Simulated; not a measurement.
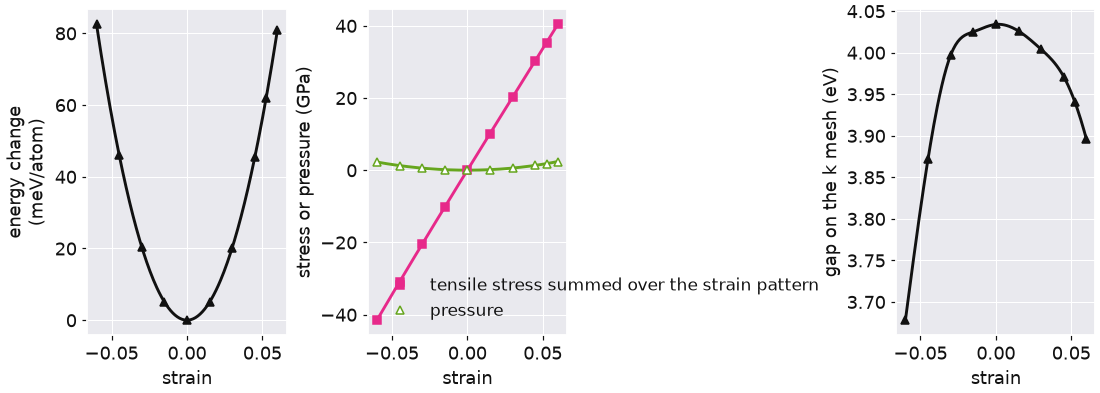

Calculation: homogeneous strain of a crystal along one Voigt pattern with engineering shear, fractional coordinates fixed, by plane-wave density functional theory with PAW datasets, free energies less that of the undisturbed cell, pressure positive in compression; scalar-relativistic. Level: PBE, no spin polarisation.

- wave cutoff: 420 eV
- k mesh: 12×12×6
- occupations: Gaussian
- smearing width: 0.05 eV
- k shift: (0, 0, 0) (mesh steps)
- start: relaxed
- strain pattern: (1, -1, 0, 0, 0, 0) (xx yy zz yz xz xy with engineering shear)

Structure:
```xyz
4
Lattice="3.1302 0.0000 0.0000 -1.5651 2.7109 0.0000 0.0000 0.0000 5.0180" Properties=species:S:1:pos:R:3 pbc="T T T"
Al    0.0000    1.8072    0.0087
Al    1.5651    0.9036    2.5177
N     0.0000    1.8072    1.9232
N     1.5651    0.9036    4.4322
```

Figure. Energy change, tensile stress summed over the strain pattern, pressure and gap on the k mesh against strain for AlN, space group P6_3mc (No. 186).

The energy rises on both sides of the starting structure, which is therefore the lowest of these points. The energy change is 82.51 meV/atom at strain −0.0600 and 81.05 meV/atom at 0.0600; the lowest computed point is at strain 0.0000 (0.00 meV/atom). The tensile stress summed over the strain pattern rises from −41.5 GPa at strain −0.0600 to 40.4 GPa at 0.0600, and changes sign near 0.000. The pressure goes from 2.256 GPa at strain −0.0600 to 2.397 GPa at 0.0600, not monotonically, with a low of 0.005 GPa at 0.0000. The gap on the k mesh stays open and runs from 3.678 eV at strain −0.0600 to 3.896 eV at 0.0600, with its largest value, 4.034 eV, at 0.0000.

Cost: 10 of the runs behind this (PBE single point; inputs of 4 atoms) needed 5.7 to 13 s of wall time each (median 8.5 s), on one thread of Arm Neoverse V1. Launch command: `dft run input.yaml --threads 1 --pin off --max-ram 2560MiB --backend cpu --events-out ev --progress --plain --runs-dir out`. The hosts were shared with other jobs. The program was a development build.
